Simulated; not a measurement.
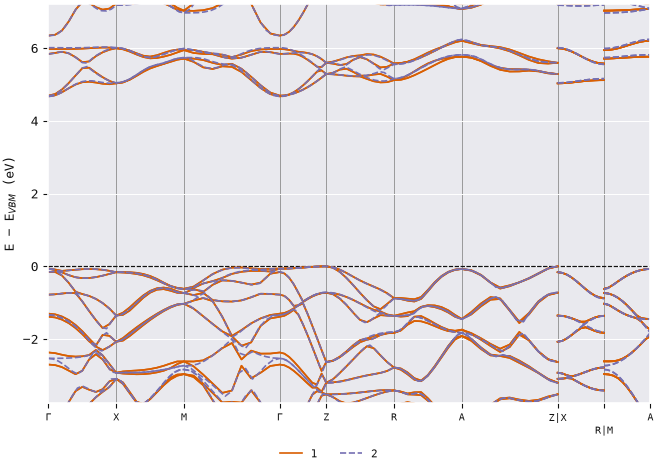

Band structures of HfO$_{2}$, space group P4_2/nmc (No. 137), 6 atoms in the cell, by two methods on the same cell. Each is counted from its own valence-band top.

**Which curve is which? The methods: PBE, PBE+SOC.**

1 is PBE+SOC; 2 is PBE. PBE+SOC gives a gap of 4.67 eV along the path and PBE gives a gap of 4.67 eV along the path. Spin-orbit coupling splits levels that are degenerate without it.

Settings. PBE+SOC: DFT PBE, spin-orbit coupling, plane waves, PAW, 6×6×4 k mesh, 420 eV cutoff, Gaussian smearing of 0.02 eV. PBE: DFT PBE, scalar-relativistic, plane waves, PAW, no spin polarisation, 6×6×4 k mesh, 420 eV cutoff, Gaussian smearing of 0.02 eV.

Of two timed runs behind this, the shorter took 69 s of wall time and the longer 80 s, on 1 to 2 threads of Arm Neoverse V2 or Intel Xeon Platinum 8375C (Ice Lake). Shared hosts; development build.
